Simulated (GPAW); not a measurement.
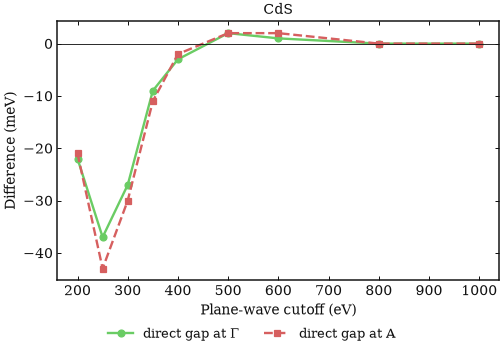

Gaps of CdS, space group P3m1 (No. 156), 2 atoms in the cell (a = 4.261 Å, c = 5.804 Å (hexagonal axes)) as the plane-wave cutoff is raised, all else fixed. The plot shows differences from the last run. Method: PBE, GPAW PAW data sets (gpaw-data 1.2.1), no spin polarisation, no spin-orbit coupling, 6×6×4 k mesh, Fermi-Dirac smearing of 0.05 eV (GPAW 26.7.0).

Q: How well are these gaps converged with the plane-wave cutoff?

A: The direct gap at Γ starts −22 meV from the last run and stays within 10 meV of it from 350 eV on. The direct gap at A starts −21 meV from the last run and stays within 10 meV of it from 400 eV on. The approach isn't monotonic for the direct gap at Γ and direct gap at A.

```
plane-wave cutoff  direct gap at Γ (eV)  direct gap at A (eV)
           200 eV                 1.434                 1.717
           250 eV                 1.419                 1.695
           300 eV                 1.429                 1.708
           350 eV                 1.447                 1.727
           400 eV                 1.453                 1.736
           500 eV                 1.458                 1.740
           600 eV                 1.457                 1.740
           800 eV                 1.456                 1.738
          1000 eV                 1.456                 1.738
```

LDA, GGA and most meta-GGA functionals understate gaps. The usual form of CdS is wurtzite or zincblende.

Run times: 9 timed runs behind this took 5.6 to 39 s of wall time each (median 11 s), on one thread of Arm Neoverse V1. The hosts were shared with other jobs, which can slow a run.
